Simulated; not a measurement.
The coordinates of a crystal:

```cif
data_structure
_symmetry_space_group_name_H-M 'P 63/m m c'
_symmetry_Int_Tables_number 194
_cell_length_a 3.4665
_cell_length_b 3.4665
_cell_length_c 14.3510
_cell_angle_alpha 90.000
_cell_angle_beta 90.000
_cell_angle_gamma 120.000
_cell_volume 149.34
loop_
_atom_site_label
_atom_site_type_symbol
_atom_site_symmetry_multiplicity
_atom_site_Wyckoff_symbol
_atom_site_fract_x
_atom_site_fract_y
_atom_site_fract_z
_atom_site_occupancy
Te1 Te 4 f 0.33333 0.66667 0.37740 1
W1 W 2 d 0.33333 0.66667 0.75000 1
```

> Summarise the structure in words.

The solid is Te2W. Space group P6_3/mmc (No. 194), lattice primitive hexagonal. Among the common structure types it is 2H molybdenite (MoS₂) type. Counting shared atoms by their share gives 4 Te, 2 W, or 6 atoms. Te is linked to three W in a trigonal pyramidal arrangement at 2.71 Å. Each W atom is coordinated by six Te in a trigonal prismatic arrangement at 2.71 Å. Some metal-metal contacts may not be counted. The contacts within bonding distance build Te2W layers parallel to (001).

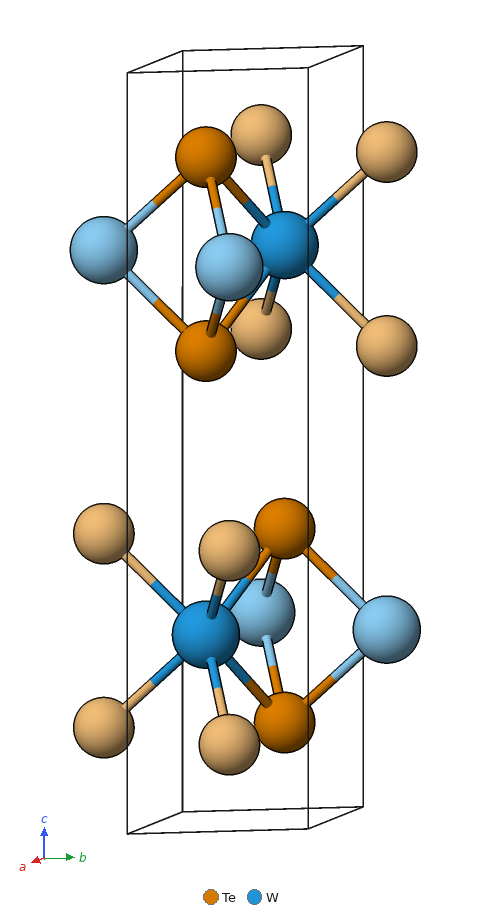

Ball-and-stick representation of a periodic structure, projected slightly off an axis. The parallelepiped is the conventional unit cell. Atoms just outside the outline that bond to atoms inside are added, in fainter colours.

The model was built from a structure listed in the Materials Project. The cell was then strained or its atoms displaced on purpose. The program was used for an electronic-structure calculation on it.

The HSE06 single point behind this (6 atoms in its input) took 2.7 min of wall time on 4 threads of Intel Xeon Platinum 8259CL (Skylake/Cascade Lake), with a peak memory of 3.1 GiB. The command was `dft run input.yaml --threads 4 --pin off --max-ram 4608MiB --backend cpu --events-out ev --progress --plain --runs-dir out`. The host was shared with other jobs. The program was a development build.
